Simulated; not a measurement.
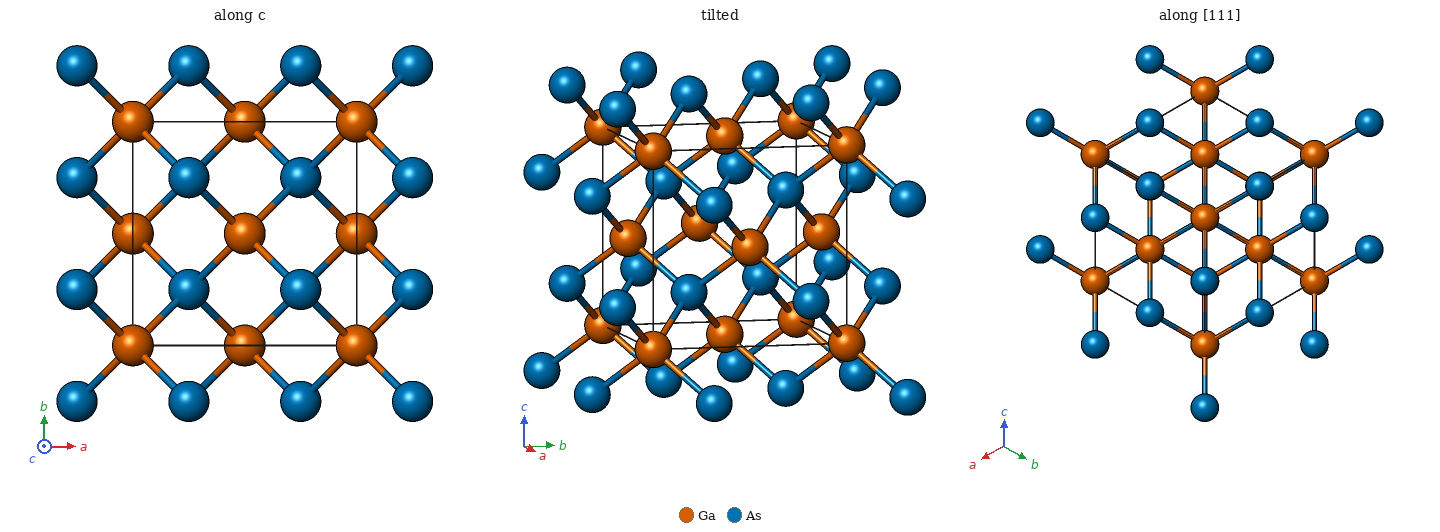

View along the c axis, slightly off an axis and along [111], drawn as a ball-and-stick model. Thin lines show the conventional unit cell, with boundary atoms drawn in all their periodic places. Some atoms of the next cells are drawn as well.

The cell is given by a = 5.75 Å, b = 5.75 Å, c = 5.75 Å, α = 90.00°, β = 90.00°, γ = 90.00°.

The composition is GaAs.

Question: Which of the Bravais lattices applies?

Answer: Face-centred cubic.

Question: Which known structure type is this?

Answer: Zinc blende (sphalerite type).

Question: Describe the connectivity.

Answer: The bonds build a three-dimensional framework.

It goes back to a structure as deposited in the Crystallography Open Database. Earlier steps of the study may have refined or changed the cell and positions. A calculation with the program used it as input.

A run of the PBE phonon calculation behind this took 38 s of wall time on one thread of Intel Xeon at 2.7 GHz, with a peak memory of 0.75 GiB. The host was shared, so the time is rough. The program was a development build.
